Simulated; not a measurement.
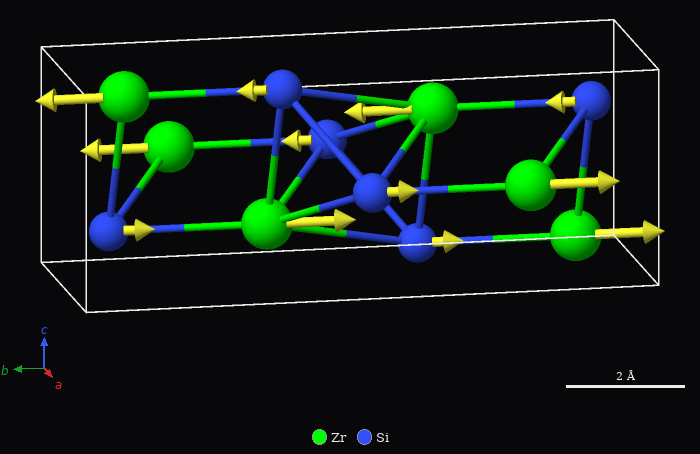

One vibrational mode of crystalline ZrSi at the zone centre. The yellow arrows are the displacements of the atoms (eigenvector over the root of the mass), of arbitrary overall length and sign. The picture is a ball-and-stick view of the conventional cell (2 times the calculation's cell), seen from a free direction. Lengths and directions refer to the drawn axes.

Computed with DFT PBE, scalar-relativistic, plane waves, PAW. (plane-wave cutoff 420 eV; k-point mesh 14 × 14 × 12; occupations fermi dirac; smearing width 0.15 eV; no spin polarisation)

The frequencies depend somewhat on the k-mesh and the smearing.

Describe the mode and give its frequency.

Answer. This is the A_g mode at 5.64 THz, optical level 3 of 9, counted from below, Raman-active by symmetry. All motion is along b; atoms of one kind move against one another, with no net shift of any sublattice; the kinetic energy is shared as Zr 94 %, Si 6 %.

The PBE phonon run behind this took 25 min of wall time on one thread of AMD EPYC 9R45 (Zen 5), with a peak memory of 2.1 GiB. Command: `dft run input.yaml --threads 1 --pin off --max-ram 2560MiB --backend cpu --events-out ev --progress --plain --runs-dir out`. The host was shared with other jobs. The program was a development build.
